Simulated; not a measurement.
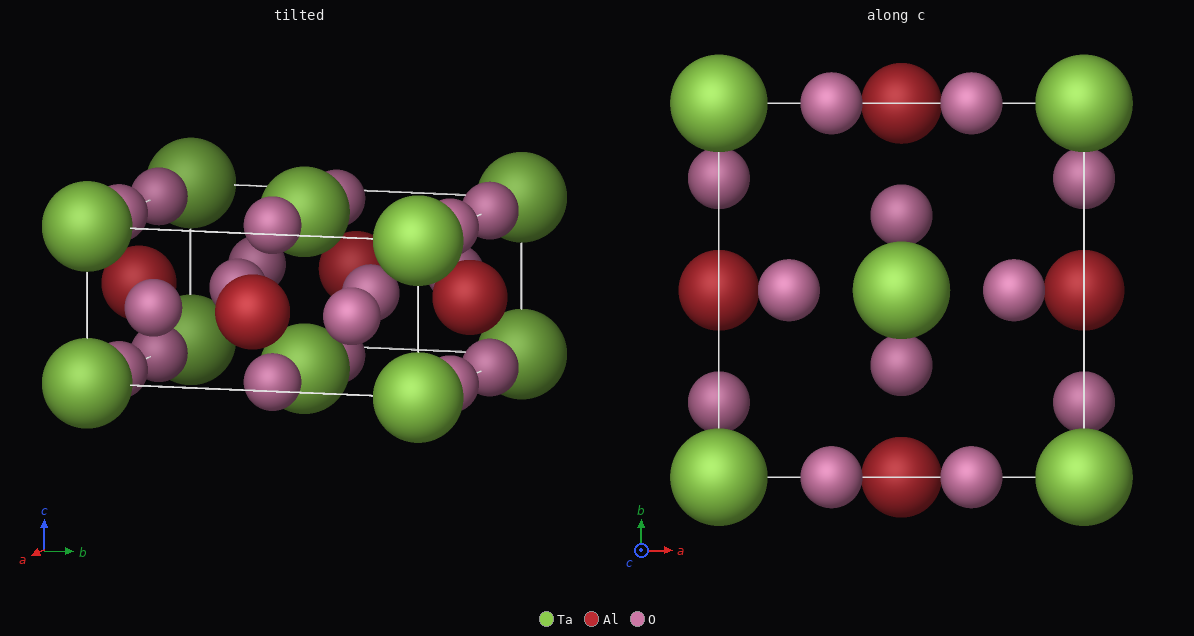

The crystal in a spheres-only representation, seen slightly off an axis and along the c axis. Thin lines show the conventional unit cell, with boundary atoms drawn in all their periodic places.

TaAlO4, space group Cmmm (No. 65), a = 6.437 Å, b = 6.591 Å, c = 3.002 Å, α = 90.00°, β = 90.00°, γ = 90.00°. The initial geometry was a structure listed in the Materials Project. Earlier steps of the study may have refined or changed the cell and positions. An electronic-structure calculation with the program was run on it.

This one geometry was computed with an electronic-structure code (DFT, plane waves, PAW) at four levels of theory: r2SCAN, PBEsol, PBE with spin-orbit coupling and PBE.

Which level gives the highest pressure at this volume, and what does that say about its equilibrium volume?

Answer. Highest: PBE with spin-orbit coupling (-0.2 GPa) and PBE (0.0 GPa), which points to the largest equilibrium volume. Lowest, with the smallest volume: r2SCAN (-6.5 GPa) and PBEsol (-6.2 GPa). Levels within 0.5 GPa of each other can't be told apart.

How does the band gap change with the level of theory?

Answer. PBEsol: a gap of 1.85 eV, direct; PBE: a gap of 1.93 eV, direct; PBE with spin-orbit coupling: a gap of 1.94 eV, direct; r2SCAN: a gap of 2.37 eV, direct.

Collect the results in a table.

Answer.
| level | cutoff (eV) | k-mesh of the run's cell | gap (eV) | pressure (GPa) |
| --- | --- | --- | --- | --- |
| r2SCAN | 500 | 6×6×10 | 2.37 | -6.5 |
| PBEsol | 420 | 6×6×10 | 1.85 | -6.2 |
| PBE with spin-orbit coupling | 420 | 6×6×10 | 1.94 | -0.2 |
| PBE | 420 | 6×6×10 | 1.93 | 0.0 |

Gaps are taken on the k-mesh, the band path or extra points of each run.

Wall times with 6 atoms in the input: PBEsol single point, 86 s; PBE single point, 86 s; r2SCAN single point, 2.1 min; PBE single point with spin-orbit coupling, 2.1 min. They ran on one thread of Arm Neoverse V1. Launch command: `dft run input.yaml --threads 1 --pin off --max-ram 2560MiB --backend cpu --events-out ev --progress --plain --runs-dir out`. Each time covers all that its run computed. The hosts were shared, so the times are rough. The program was a development build.
